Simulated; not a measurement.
## Two runs on NiSi

System: NiSi (8 atoms in the cell).
Method of the first run: DFT, PBE, PAW, plane waves, scalar-relativistic, spin-polarised.

The structure derives from an entry of the Crystallography Open Database. Text and figures count atoms from 1; the logs count them from 0 in places.

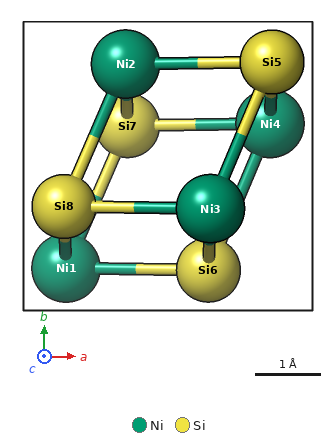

The structure as given in the input (ball-and-stick view of the cell of the calculation, along the c axis; atoms are numbered from 1 in the order of the input).

Input file, the first run:
```yaml
crystal:
  lattice:
    - [4.49678, 0.0, 0.0]
    - [0.0, 4.49678, 0.0]
    - [0.0, 0.0, 4.49678]
  atoms:
    - { symbol: Ni, position: [0.147, 0.147, 0.147], spin: 2.0 }
    - { symbol: Ni, position: [0.353, 0.853, 0.647], spin: 2.0 }
    - { symbol: Ni, position: [0.647, 0.353, 0.853], spin: 2.0 }
    - { symbol: Ni, position: [0.853, 0.647, 0.353], spin: 2.0 }
    - { symbol: Si, position: [0.8601, 0.8601, 0.8601] }
    - { symbol: Si, position: [0.6399, 0.1399, 0.3601] }
    - { symbol: Si, position: [0.3601, 0.6399, 0.1399] }
    - { symbol: Si, position: [0.1399, 0.3601, 0.6399] }
magnetization:
  spin_polarized: true
hamiltonian:
  xc: pbe
  pseudopotentials: { kind: paw }
basis:
  ecutwfc: 420
kpoints:
  mp_grid: { grid: [5, 5, 5] }
scf:
  occupations: { method: fermi_dirac, width: 0.1 }
  lower_state_search: "off"
output:
  forces: true
  stress: true
```

Hardware: 2 threads of an x86-64 CPU, shared host.

Output, shortened to warnings, some set-up lines, iterations and results (the first run):
```
WARN: the starting moments were not kept: the SCF closed with an absolute magnetisation of 5.7e-6 μB, where they sum to 8 μB in size (4 sites). That is at most 0.1 of that sum. Measured as dr2_m measures the in/out step, that magnetisation stands 4.9e-12 eV from none, at or under the dr2_threshold of 1.0e-7 eV: it is no larger than a step whose dr2_m would equal this threshold. The system may …
Basis set: ecut = 420 eV, 1791 PW (Γ), exchange–correlation on 64×64×64 points (8 copies of the dense FFT grid, shifted against one another)
Symmetry: 12 space group operations
k-points: 11 of 125 (time reversal used)
Initial density: superposition of atomic densities (chi_scale 0.1, normalization cell)
[...]
SCF iter   1: F=—  HF=-25904.024917 eV  |F-HF|=—  |Δ(HF+E_count)|=         —  Δρ=1.96e-1 (↑1.01e-1 ↓1.96e-1)  dr2=8.92e0  dr2_m=1.80e1  M=1.347 μB ∫|m|=2.117 μB  β_m=0.30  …
SCF iter   2: F=—  HF=-25903.135610 eV  |F-HF|=—  |Δ(HF+E_count)|=   8.89e-1  Δρ=1.43e-1 (↑1.43e-1 ↓1.32e-1)  dr2=9.54e-1  dr2_m=1.56e1  M=1.662 μB ∫|m|=2.616 μB  β_m=0.30  …
SCF iter   3: F=—  HF=-25903.906668 eV  |F-HF|=—  |Δ(HF+E_count)|=   7.71e-1  Δρ=1.19e-1 (↑1.01e-1 ↓1.19e-1)  dr2=1.14e0  dr2_m=9.94e0  M=1.295 μB ∫|m|=2.093 μB  β_m=0.63  …
SCF iter   4: F=—  HF=-25908.533439 eV  |F-HF|=—  |Δ(HF+E_count)|=    4.63e0  Δρ=1.18e-1 (↑1.18e-1 ↓9.22e-2)  dr2=2.47e1  dr2_m=1.40e-1  M=0.334 μB ∫|m|=0.601 μB  β_m=0.45  …
SCF iter   5: F=—  HF=-25905.092403 eV  |F-HF|=—  |Δ(HF+E_count)|=    3.44e0  Δρ=9.54e-3 (↑9.54e-3 ↓7.16e-3)  dr2=1.23e-1  dr2_m=1.14e-2  M=0.005 μB ∫|m|=0.203 μB  β_m=0.72  …
SCF iter   6: F=—  HF=-25905.108169 eV  |F-HF|=—  |Δ(HF+E_count)|=   1.58e-2  Δρ=6.42e-3 (↑6.42e-3 ↓3.97e-3)  dr2=5.71e-2  dr2_m=2.55e-3  M=0.015 μB ∫|m|=0.105 μB  β_m=0.86  …
SCF iter   7: F=—  HF=-25905.105329 eV  |F-HF|=—  |Δ(HF+E_count)|=   2.84e-3  Δρ=3.91e-4 (↑2.52e-4 ↓3.91e-4)  dr2=1.15e-4  dr2_m=1.50e-5  M=0.002 μB ∫|m|=0.011 μB  β_m=0.93  …
SCF iter   8: F=—  HF=-25905.105530 eV  |F-HF|=—  |Δ(HF+E_count)|=   2.01e-4  Δρ=3.91e-4 (↑2.86e-4 ↓3.91e-4)  dr2=2.73e-4  dr2_m=3.73e-6  M=0.002 μB ∫|m|=0.004 μB  β_m=0.93  …
SCF iter   9: F=—  HF=-25905.105502 eV  |F-HF|=—  |Δ(HF+E_count)|=   2.86e-5  Δρ=5.41e-5 (↑2.06e-5 ↓5.41e-5)  dr2=1.48e-6  dr2_m=8.74e-7  M=0.001 μB ∫|m|=0.002 μB  β_m=0.86  …
SCF iter  10: F=—  HF=-25905.105542 eV  |F-HF|=—  |Δ(HF+E_count)|=   4.03e-5  Δρ=1.93e-5 (↑1.93e-5 ↓1.16e-5)  dr2=5.59e-7  dr2_m=3.24e-8  M=0.000 μB ∫|m|=0.000 μB  β_m=0.93  …
SCF iter  11: F=-25905.105542 eV  HF=-25905.105542 eV  |F-HF|=9.81e-9  |Δ(HF+E_count)|=   1.90e-8  Δρ=3.58e-6 (↑1.43e-6 ↓3.58e-6)  dr2=9.80e-9  dr2_m=1.70e-9  M=-0.000 μB …
SCF iter  12: F=-25905.105542 eV  HF=-25905.105542 eV  |F-HF|=3.89e-10  |Δ(HF+E_count)|=   2.17e-9  Δρ=5.30e-7 (↑5.30e-7 ↓2.94e-7)  dr2=4.55e-10  dr2_m=4.18e-11  M=-0.000 μB …
SCF 1 converged in 12 iterations: F = -25905.105542 eV  dr2 = 4.55e-10
SCF converged after 12 iterations
Magnetization: -0.0000 μB (44.0000 up, 44.0000 down)
Absolute magnetization: 0.0000 μB (∫|ρ↑−ρ↓|, with the PAW one-centre terms)
Spin contamination: 0.0000 ħ² per cell (⟨S²⟩ above its minimum at these occupations)
Per-site moments (μB) at R_I (Å): [(-7.0376564064366e-7, 0.9217576893520268), (-7.037656404111365e-7, 0.9217576893520267), (-7.037656405898625e-7, 0.9217576893520267), (-7.037656402698096e-7, 0.9217576893520267), (1.1183610908434239e-7, 0.9217576893520268), (1.1183610927254253e-7, …
Free energy (F): -25905.105542 eV
Harris-Foulkes:  -25905.105542 eV  (|F-HF|=3.89e-10)
Internal energy: -25905.010353 eV  (E = F + TS)
E sigma→0 (E₀):  -25905.057948 eV
Entropy (-TS):   -0.095189 eV (-11.899 meV/atom)
Fermi energy:    16.562502 eV
--- Per-component energies (eV) ---
  E_band       = -1178.102041
  E_kinetic    = 1317.230054
  E_local      = -17314.517155  (includes V_loc(G=0)·N_el)
  E_nonlocal   = 2648.462464
  E_hartree    = 7468.415703
  E_xc         = -570.208202
  E_vxc        = -638.494358  (∫ρ·V_xc dr)
  E_paw        = -8578.523534  (= ΣΔE_a)
  E_vpaw       = -2127.614585  (= ΣTr[D̂ρ^β])
  E_aug_tail   = 0.002158  (compensation charges beyond the density's cutoff)
  E_ewald      = -10875.871840
  E_smearing   = -0.095189  (= −TS)
  E_closure    = 0.000000  (closes the sum)
  Σ components = -25905.105542   (vs F -25905.105542, Δ=0.00e0)
--- Forces (eV/Å), atoms counted from 1 ---
  atom   1  Ni     0.20425715     0.20425715     0.20425715
  atom   2  Ni    -0.20425715    -0.20425715     0.20425715
  atom   3  Ni     0.20425715    -0.20425715    -0.20425715
  atom   4  Ni    -0.20425715     0.20425715    -0.20425715
  atom   5  Si    -0.68219859    -0.68219859    -0.68219859
  atom   6  Si     0.68219859     0.68219859    -0.68219859
  atom   7  Si    -0.68219859     0.68219859     0.68219859
  atom   8  Si     0.68219859    -0.68219859     0.68219859
  max |Σ_I F_I| component: 2.22e-16 eV/Å
--- Stress (GPa, compression-positive) ---
        3.841701       0.000000      -0.000000
        0.000000       3.841701      -0.000000
       -0.000000      -0.000000       3.841701
  P = ⅓ Tr σ = 3.8417 GPa (38.417 kbar)
```

The input of the second run differs as follows (lines with − go, lines with + come):
```diff
+  algorithm: density_mixing
+  mixing: { spin_hold: "off" }
```

Predict how the results change.

The energy is the same within 0.01 meV per atom. The number of SCF iterations is the same.

Output, shortened to warnings, some set-up lines, iterations and results (the second run):
```
WARN: the starting moments were not kept: the SCF closed with an absolute magnetisation of 2.9e-6 μB, where they sum to 8 μB in size (4 sites). That is at most 0.1 of that sum. Measured as dr2_m measures the in/out step, that magnetisation stands 1.3e-12 eV from none, at or under the dr2_threshold of 1.0e-7 eV: it is no larger than a step whose dr2_m would equal this threshold. The system may …
Basis set: ecut = 420 eV, 1791 PW (Γ), exchange–correlation on 64×64×64 points (8 copies of the dense FFT grid, shifted against one another)
Symmetry: 12 space group operations
k-points: 11 of 125 (time reversal used)
Initial density: superposition of atomic densities (chi_scale 0.1, normalization cell)
[...]
SCF iter   1: F=—  HF=-25904.047107 eV  |F-HF|=—  |Δ(HF+E_count)|=         —  Δρ=1.92e-1 (↑9.72e-2 ↓1.92e-1)  dr2=9.07e0  dr2_m=1.70e1  M=1.347 μB ∫|m|=1.998 μB  β_m=0.30  …
SCF iter   2: F=—  HF=-25904.211100 eV  |F-HF|=—  |Δ(HF+E_count)|=   1.64e-1  Δρ=1.07e-1 (↑1.07e-1 ↓1.01e-1)  dr2=1.05e0  dr2_m=8.82e0  M=1.295 μB ∫|m|=1.936 μB  β_m=0.53  …
SCF iter   3: F=—  HF=-25907.162632 eV  |F-HF|=—  |Δ(HF+E_count)|=    2.95e0  Δρ=1.33e-1 (↑2.79e-2 ↓1.33e-1)  dr2=1.52e1  dr2_m=2.55e0  M=0.396 μB ∫|m|=0.852 μB  β_m=0.46  …
SCF iter   4: F=—  HF=-25905.080770 eV  |F-HF|=—  |Δ(HF+E_count)|=    2.08e0  Δρ=1.82e-2 (↑1.82e-2 ↓2.64e-3)  dr2=1.28e-1  dr2_m=8.61e-2  M=0.123 μB ∫|m|=0.384 μB  β_m=0.73  …
SCF iter   5: F=—  HF=-25905.117253 eV  |F-HF|=—  |Δ(HF+E_count)|=   3.65e-2  Δρ=8.55e-3 (↑8.55e-3 ↓6.71e-3)  dr2=1.36e-1  dr2_m=2.14e-3  M=0.007 μB ∫|m|=0.096 μB  β_m=0.87  …
SCF iter   6: F=—  HF=-25905.105081 eV  |F-HF|=—  |Δ(HF+E_count)|=   1.22e-2  Δρ=9.77e-4 (↑9.77e-4 ↓2.74e-4)  dr2=6.44e-4  dr2_m=1.63e-4  M=-0.004 μB ∫|m|=0.010 μB  β_m=0.84  …
SCF iter   7: F=—  HF=-25905.105559 eV  |F-HF|=—  |Δ(HF+E_count)|=   4.77e-4  Δρ=6.26e-4 (↑5.54e-4 ↓6.26e-4)  dr2=8.27e-4  dr2_m=9.08e-6  M=0.001 μB ∫|m|=0.008 μB  β_m=0.92  …
SCF iter   8: F=—  HF=-25905.105508 eV  |F-HF|=—  |Δ(HF+E_count)|=   5.05e-5  Δρ=8.54e-5 (↑8.54e-5 ↓2.76e-5)  dr2=5.49e-6  dr2_m=1.67e-6  M=0.001 μB ∫|m|=0.002 μB  β_m=0.96  …
SCF iter   9: F=—  HF=-25905.105542 eV  |F-HF|=—  |Δ(HF+E_count)|=   3.37e-5  Δρ=2.50e-5 (↑2.50e-5 ↓9.28e-6)  dr2=7.14e-7  dr2_m=1.02e-7  M=0.000 μB ∫|m|=0.000 μB  β_m=0.98  …
SCF iter  10: F=-25905.105542 eV  HF=-25905.105542 eV  |F-HF|=7.61e-9  |Δ(HF+E_count)|=   5.11e-8  Δρ=2.39e-6 (↑2.39e-6 ↓1.96e-6)  dr2=9.00e-9  dr2_m=1.60e-10  M=0.000 μB …
SCF iter  11: F=-25905.105542 eV  HF=-25905.105542 eV  |F-HF|=7.28e-12  |Δ(HF+E_count)|=   3.43e-9  Δρ=5.14e-7 (↑4.54e-7 ↓5.14e-7)  dr2=1.49e-10  dr2_m=1.43e-10  M=-0.000 μB …
SCF iter  12: F=-25905.105542 eV  HF=-25905.105542 eV  |F-HF|=3.64e-12  |Δ(HF+E_count)|=  6.55e-11  Δρ=1.09e-7 (↑1.09e-7 ↓6.54e-8)  dr2=2.01e-11  dr2_m=1.94e-12  M=-0.000 μB …
SCF 1 converged in 12 iterations: F = -25905.105542 eV  dr2 = 2.01e-11
SCF converged after 12 iterations
Magnetization: -0.0000 μB (44.0000 up, 44.0000 down)
Absolute magnetization: 0.0000 μB (∫|ρ↑−ρ↓|, with the PAW one-centre terms)
Spin contamination: 0.0000 ħ² per cell (⟨S²⟩ above its minimum at these occupations)
Per-site moments (μB) at R_I (Å): [(-2.5574176010974806e-7, 0.9217576893520268), (-2.5574176037629663e-7, 0.9217576893520267), (-2.5574176027353655e-7, 0.9217576893520267), (-2.5574176008711534e-7, 0.9217576893520267), (-9.465885270295657e-8, 0.9217576893520268), (-9.465885245042067e-8, …
Free energy (F): -25905.105542 eV
Harris-Foulkes:  -25905.105542 eV  (|F-HF|=3.64e-12)
Internal energy: -25905.010353 eV  (E = F + TS)
E sigma→0 (E₀):  -25905.057947 eV
Entropy (-TS):   -0.095189 eV (-11.899 meV/atom)
Fermi energy:    16.562505 eV
--- Per-component energies (eV) ---
  E_band       = -1178.101742
  E_kinetic    = 1317.230145
  E_local      = -17314.515340  (includes V_loc(G=0)·N_el)
  E_nonlocal   = 2648.462083
  E_hartree    = 7468.414201
  E_xc         = -570.208262
  E_vxc        = -638.494437  (∫ρ·V_xc dr)
  E_paw        = -8578.523498  (= ΣΔE_a)
  E_vpaw       = -2127.614117  (= ΣTr[D̂ρ^β])
  E_aug_tail   = 0.002158  (compensation charges beyond the density's cutoff)
  E_ewald      = -10875.871840
  E_smearing   = -0.095189  (= −TS)
  E_closure    = -0.000000  (closes the sum)
  Σ components = -25905.105542   (vs F -25905.105542, Δ=0.00e0)
--- Forces (eV/Å), atoms counted from 1 ---
  atom   1  Ni     0.20426037     0.20426037     0.20426037
  atom   2  Ni    -0.20426037    -0.20426037     0.20426037
  atom   3  Ni     0.20426037    -0.20426037    -0.20426037
  atom   4  Ni    -0.20426037     0.20426037    -0.20426037
  atom   5  Si    -0.68219856    -0.68219856    -0.68219856
  atom   6  Si     0.68219856     0.68219856    -0.68219856
  atom   7  Si    -0.68219856     0.68219856     0.68219856
  atom   8  Si     0.68219856    -0.68219856     0.68219856
  max |Σ_I F_I| component: 3.33e-16 eV/Å
--- Stress (GPa, compression-positive) ---
        3.841681       0.000000      -0.000000
        0.000000       3.841681      -0.000000
       -0.000000       0.000000       3.841681
  P = ⅓ Tr σ = 3.8417 GPa (38.417 kbar)
```

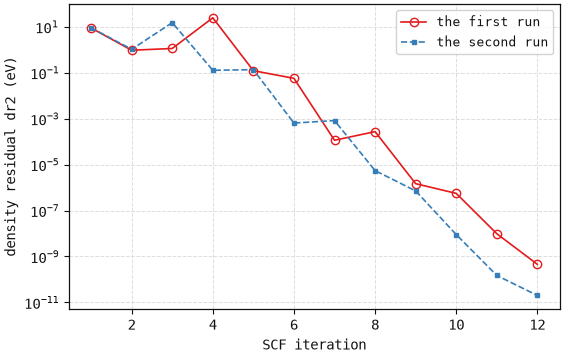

Convergence of the two runs: density residual dr2 against the SCF iteration. The first run takes 12 iterations in all, and the second run takes 12.

The two runs side by side:

```csv
quantity,the first run,the second run
outcome,converged,converged
free energy per atom (eV),−3238.1382,−3238.1382
"energy per atom, smearing taken to zero (eV)",−3238.1322,−3238.1322
net moment of the cell (μB),0.00,0.00
absolute moment of the cell (μB),0.00,0.00
pressure (GPa),3.84,3.84
largest force (eV/Å),1.182,1.182
SCF iterations,12,12
irreducible k-points,11,11
plane waves at Γ,1791,1791
wall time (shared host),5.6 s,5.8 s
```

For both runs: Warnings: some starting moments were not kept.
